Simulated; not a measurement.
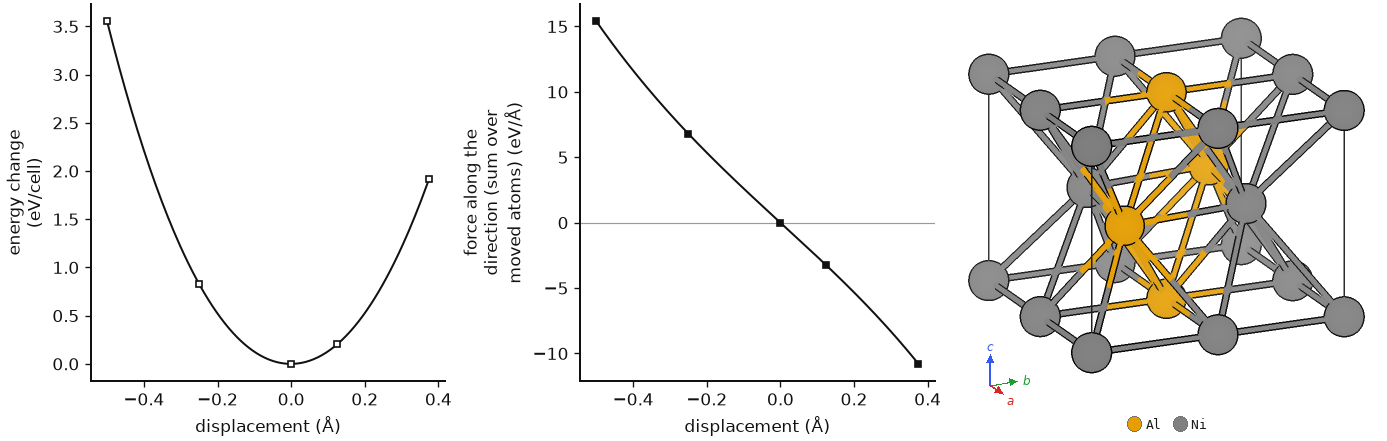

Computed with an electronic-structure code: all atoms of one element of a crystal moved along a line, all else fixed, by plane-wave density functional theory with PAW datasets, free energies less that of the undisturbed cell; scalar-relativistic. Level: PBEsol, no spin polarisation.

wave cutoff 420 eV; k mesh 8×8×10; occupations Gaussian; smearing width 0.15 eV; k shift (0, 0, 0) (mesh steps); start relaxed; moved element Al; direction (0, 0, 1) (Cartesian unit vector).

Starting cell:
```xyz
8
Lattice="3.2933 -3.6919 0.0000 3.2933 3.6919 0.0000 0.0000 0.0000 3.7204" Properties=species:S:1:pos:R:3 pbc="T T T"
Al    3.2933    0.0000    0.0000
Al    3.2933   -2.0652    1.8602
Al    3.2933    2.0652    1.8602
Ni    0.0000    0.0000    0.0000
Ni    1.6467    1.8460    0.0000
Ni    1.6467   -1.8460    0.0000
Ni    1.8195    0.0000    1.8602
Ni    4.7672    0.0000    1.8602
```

Figure. Energy change and force along the direction (sum over moved atoms) against displacement for Al₃Ni₅, space group Cmmm (No. 65). The cell is drawn beside the plot.

The energy rises on both sides of the starting structure, which is therefore a minimum along this path. The energy change is 3.55 eV/cell at displacement −0.500 Å and 1.92 eV/cell at 0.375 Å; the lowest computed point is at displacement 0.000 Å (0.00 eV/cell). The force along the direction (sum over moved atoms) falls from 15.4 eV/Å at displacement −0.500 Å to −10.8 eV/Å at 0.375 Å, and changes sign near 0.00 Å.

Limits of the calculation: no spin polarisation, a magnetic state may lie lower.

Timing: 5 of the runs behind this (PBEsol single point; inputs of 8 atoms) took 56 to 70 s of wall time each (median 62 s), on 2 threads of Intel Xeon at 2.5 GHz (Skylake/Cascade Lake). Launch command: `dft run input.yaml --threads 2 --pin off --max-ram 5120MiB --backend cpu --events-out ev --progress --plain --runs-dir out`. The hosts were shared, so the times are rough. The program was a development build.
